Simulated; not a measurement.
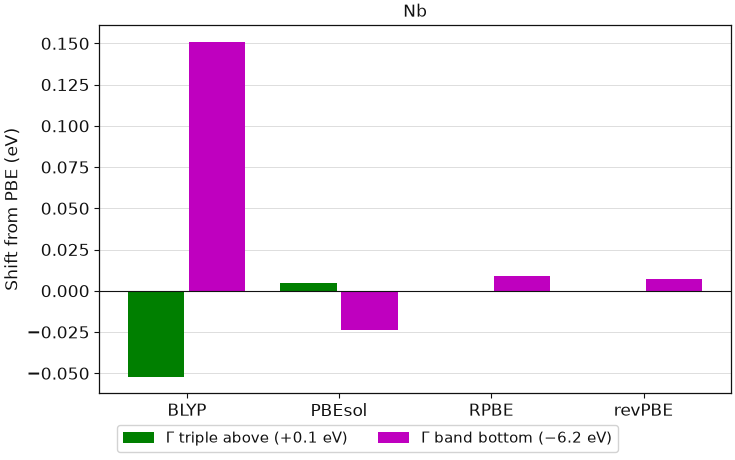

Levels near the Fermi level of fcc Nb, space group Fm-3m, 1 atom in the primitive cell (cubic a = 4.230 Å), a metal, by five methods on one cell, as shifts from PBE. Each level is counted from the Fermi level of its run and named by k point, degeneracy (spin aside) and side; the legend gives its PBE energy; the band bottom is the lowest valence level above the core-like shells.

Which method departs most from PBE, and how?

Answer. BLYP: it moves Γ triple above by −0.05 eV and Γ band bottom by +0.15 eV. At these levels the other methods stay within 0.02 eV of PBE.

How does the occupied bandwidth compare?

Answer. The Fermi level lies 6.05 eV (BLYP), 6.20 eV (PBE), 6.22 eV (PBEsol), 6.19 eV (RPBE) and 6.19 eV (revPBE) above the band bottom.

```csv
method,Γ triple above (eV),Γ band bottom (eV)
BLYP,0.03,−6.05
PBE,0.09,−6.20
PBEsol,0.09,−6.22
RPBE,0.09,−6.19
revPBE,0.09,−6.19
```

Settings. BLYP: built-in PAW, 11×11×11 k mesh, 420 eV cutoff, Fermi-Dirac smearing of 0.05 eV. PBE: built-in PAW, 11×11×11 k mesh, 420 eV cutoff, Fermi-Dirac smearing of 0.05 eV. PBEsol: built-in PAW, 11×11×11 k mesh, 420 eV cutoff, Fermi-Dirac smearing of 0.05 eV. RPBE: built-in PAW, 11×11×11 k mesh, 420 eV cutoff, Fermi-Dirac smearing of 0.05 eV. revPBE: built-in PAW, 11×11×11 k mesh, 420 eV cutoff, Fermi-Dirac smearing of 0.05 eV. No run carries moments or holds spin-orbit coupling.

This isn't the form of Nb at room conditions, which is bcc. BLYP, PBEsol, RPBE and revPBE: the PAW data sets were made with another functional. The Fermi levels are those of this mesh and smearing.

Wall times: PBEsol single point, 0.35 s on 2 threads; PBE single point, 1.1 s on one thread; revPBE band structure, 1.2 s on 2 threads; RPBE band structure, 1.2 s on 2 threads; BLYP band structure, 1.2 s on 2 threads. They ran on various Arm Neoverse and Intel Xeon processors. The times give a sense of scale, and aren't a controlled comparison. The hosts were shared, so the times are rough. The program was a development build.
